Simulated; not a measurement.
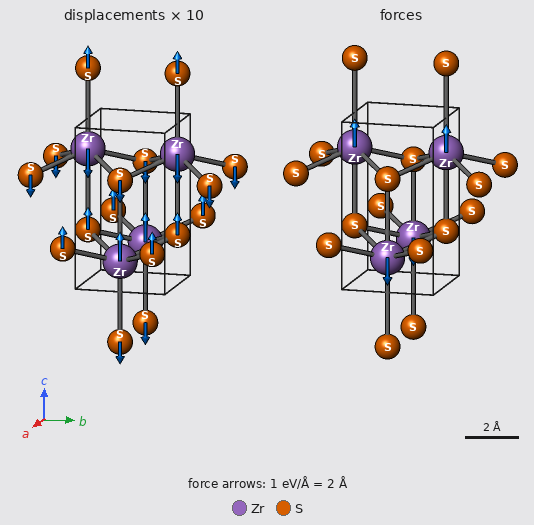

Left: a symmetric starting cell of ZrS, with blue arrows for the displacements applied to it (without the part that the change of the cell carries along). Right: the displaced structure with the computed forces. Besides, the cell is strained by +3.8 % along c and +2.3 % across it (volume +8.7 %). A ball-and-stick model of the cell of the calculation, seen slightly off an axis.

Theory: DFT PBE, scalar-relativistic, plane waves, PAW. Settings: plane-wave cutoff 420 eV; k-point mesh 10 × 10 × 6; occupations gaussian; smearing width 0.1 eV; no spin polarisation.

Question: Describe the distortion and the response.

Answer: Atoms are displaced by up to 0.12 Å (root mean square over those that move 0.10 Å) relative to the cell. No relaxation follows. The starting cell wasn't computed here and needn't be at equilibrium, so the pressure needn't be due to the change alone. Some distances before and after: S–Zr 3.155 → 3.070 to 3.481 Å, S–Zr 2.622 → 2.678 Å. The space group stays P4/nmm (No. 129). The pressure is −12.2 GPa (not all of it need come from the change, since the unchanged cell can be under pressure at this level too). The principal stresses (compression positive) are −13.0 GPa along c and −11.8 GPa across it. The largest forces, 0.56 eV/Å, act on 2 Zr atoms of the calculation's cell. The forces mostly point back along the displacements (cosine −0.79).

Timing: the PBE single point behind this (4 atoms in its input) took 3.8 s of wall time on one thread (processor not recorded). The program was a development build.
